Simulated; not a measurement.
Consider Al23SiP24 (cell charge −1, with a compensating background) (cell with a defect).

Input file:

```
crystal:
  lattice:
    - [-3.8876224258, 6.7335595621, 6.38084243]
    - [-3.8876224257, -6.7335595621, 6.38084243]
    - [7.7752448516, 1.0e-10, 6.38084243]
  atoms:
    - { symbol: Si, position: [0.3324654681, 0.4991321348, 0.1657988014] }
    - { symbol: Al, position: [0.6675498987, 0.3346707957, 4.99611e-05] }
    - { symbol: Al, position: [2.64919e-05, 0.6673152898, 0.3329504376] }
    - { symbol: Al, position: [0.1680041291, 0.3333832944, 0.500883232] }
    - { symbol: Al, position: [0.5006486231, 0.6662837709, 0.8333598253] }
    - { symbol: Al, position: [0.1667166278, 0.8342165654, 0.0013374624] }
    - { symbol: Al, position: [0.4996171043, 0.1666931586, 0.3339819564] }
    - { symbol: Al, position: [0.8343609335, 0.4999252937, 0.6653481892] }
    - { symbol: Al, position: [0.8320148559, 0.0010276002, 0.1665919603] }
    - { symbol: Al, position: [0.333258627, -0.0013184775, 0.6676942668] }
    - { symbol: Al, position: [0.666030255, 0.8326969217, 0.4993635883] }
    - { symbol: Al, position: [-0.0001791945, 0.1664874722, 0.8331541388] }
    - { symbol: Al, position: [0.3316909898, 0.665743797, 0.4997489229] }
    - { symbol: Al, position: [0.6664155896, 0.4983576565, 0.3324104637] }
    - { symbol: Al, position: [-8.82853e-05, 0.8334036848, 0.6672070295] }
    - { symbol: Al, position: [0.1666047885, 0.5003037316, 0.8343271077] }
    - { symbol: Al, position: [0.4990771303, 0.8330822563, 0.1650243232] }
    - { symbol: Al, position: [0.1664364636, 7.596e-05, 0.3337796579] }
    - { symbol: Al, position: [0.5004463246, 0.3331031303, 0.6667426267] }
    - { symbol: Al, position: [0.8334092934, 0.6671129913, -0.000230203] }
    - { symbol: Al, position: [0.8338736962, 0.1665783814, 0.5000703514] }
    - { symbol: Al, position: [0.333637065, 0.1676604411, -6.18782e-05] }
    - { symbol: Al, position: [0.6667370181, 0.0005403629, 0.8332450481] }
    - { symbol: Al, position: [0.0009937744, 0.3332714551, 0.1669703983] }
    - { symbol: P, position: [0.4555651744, 0.622231841, 0.2888985077] }
    - { symbol: P, position: [0.7929222406, 0.4586784053, 0.1250762495] }
    - { symbol: P, position: [0.1243211741, 0.7916547047, 0.4584352235] }
    - { symbol: P, position: [0.2920117387, 0.4584095828, 0.6262555739] }
    - { symbol: P, position: [0.624988038, 0.7917685569, 0.9576545075] }
    - { symbol: P, position: [0.2917429162, 0.9595889073, 0.125345072] }
    - { symbol: P, position: [0.6251018902, 0.2909878408, 0.4583213714] }
    - { symbol: P, position: [0.9586171334, 0.6250050229, 0.7916978788] }
    - { symbol: P, position: [0.9583645455, 0.1252838, 0.2916716895] }
    - { symbol: P, position: [0.4583383562, 0.1250312121, 0.7919504667] }
    - { symbol: P, position: [0.7914940721, 0.9581607387, 0.6248274054] }
    - { symbol: P, position: [0.1253068983, 0.291973565, 0.9586402316] }
    - { symbol: P, position: [0.457568517, 0.7900163972, 0.6247234052] }
    - { symbol: P, position: [0.7913900719, 0.6242351836, 0.4566830638] }
    - { symbol: P, position: [0.1251177831, 0.9574355665, 0.7926283586] }
    - { symbol: P, position: [0.2926591493, 0.6242819552, 0.9617956326] }
    - { symbol: P, position: [0.6233497305, 0.9580567386, 0.2909018503] }
    - { symbol: P, position: [0.291628164, 0.1245185216, 0.4591047041] }
    - { symbol: P, position: [0.6257713708, 0.4582948306, 0.7911851882] }
    - { symbol: P, position: [0.9578518549, 0.7924380375, 0.1249614973] }
    - { symbol: P, position: [0.9592950253, 0.2917844498, 0.6241022332] }
    - { symbol: P, position: [0.4576152886, 0.295128966, 0.1259924826] }
    - { symbol: P, position: [0.7907688998, 0.1259616919, 0.9584511165] }
    - { symbol: P, position: [0.1284622993, 0.4593258159, 0.2909486219] }
  host:
    lattice:
      - [3.8876224258, 0.0, 0.0]
      - [-1.9438112129, 3.366779781, 0.0]
      - [0.0, 0.0, 6.38084243]
    atoms:
      - { symbol: Al, position: [0.3333333333, 0.6666666667, 4.68389e-05] }
      - { symbol: Al, position: [0.6666666667, 0.3333333333, 0.5000468389] }
      - { symbol: P, position: [0.3333333333, 0.6666666667, 0.3749531611] }
      - { symbol: P, position: [0.6666666667, 0.3333333333, 0.8749531611] }
total_charge: -1
basis:
  ecutwfc: 420
  xc_grid: 2
kpoints:
  mp_grid: { grid: [2, 2, 2], shift: [0.5, 0.5, 0.5] }
hamiltonian:
  xc: pbe
scf:
  occupations: { method: gaussian, width: 0.01 }
output:
  forces: true
  stress: false
  eigenvalues: true
  charged_corrections:
    defect_position: [0.33334895, 0.50001561, 0.16668228]
    epsilon: [[10.2176, 0.0, 0.0], [0.0, 10.2176, 0.0], [0.0, 0.0, 10.9917]]
  write_density: true
  write_potential: true
  elf: true
  volumetric_format: npy
relax:
  adjacent_minimum: "off"
  f_tol: 0.025
  max_steps: 45
```

Command:

```sh
dft run input.yaml --threads 4 --pin off --max-ram 6144MiB --backend cpu --events-out ev --progress --plain --runs-dir out
```

The fields are those of the relaxed geometry.

Theory: DFT PBE, scalar-relativistic, plane waves, PAW.

Predict the valence pseudo-density and electron localisation function between the atoms.

Answer. Si–P (2.42 Å): ρ is about 0.52 e/Å³ halfway; the ELF peaks at about 0.90 between the atoms (a shared electron pair).
Al–P (2.40 Å): ρ at the midpoint is about 0.49 e/Å³; the ELF peaks at about 0.95 between the atoms (a covalent bond).

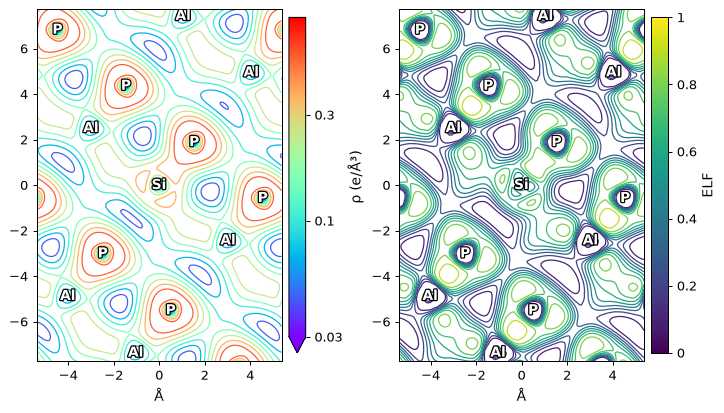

Computed valence pseudo-density and electron localisation function on the (11̄0) plane of the calculation cell, in this order. 

In a PAW calculation such maps are meaningful between the atoms, not at the nuclei.

Time and hardware: the PBE relaxation behind this (48 atoms in its input) took 55 s of wall time on 4 threads of Intel Xeon 6975P-C (Granite Rapids), with a peak memory of 1.8 GiB. The machine was shared, and the program was a development build.
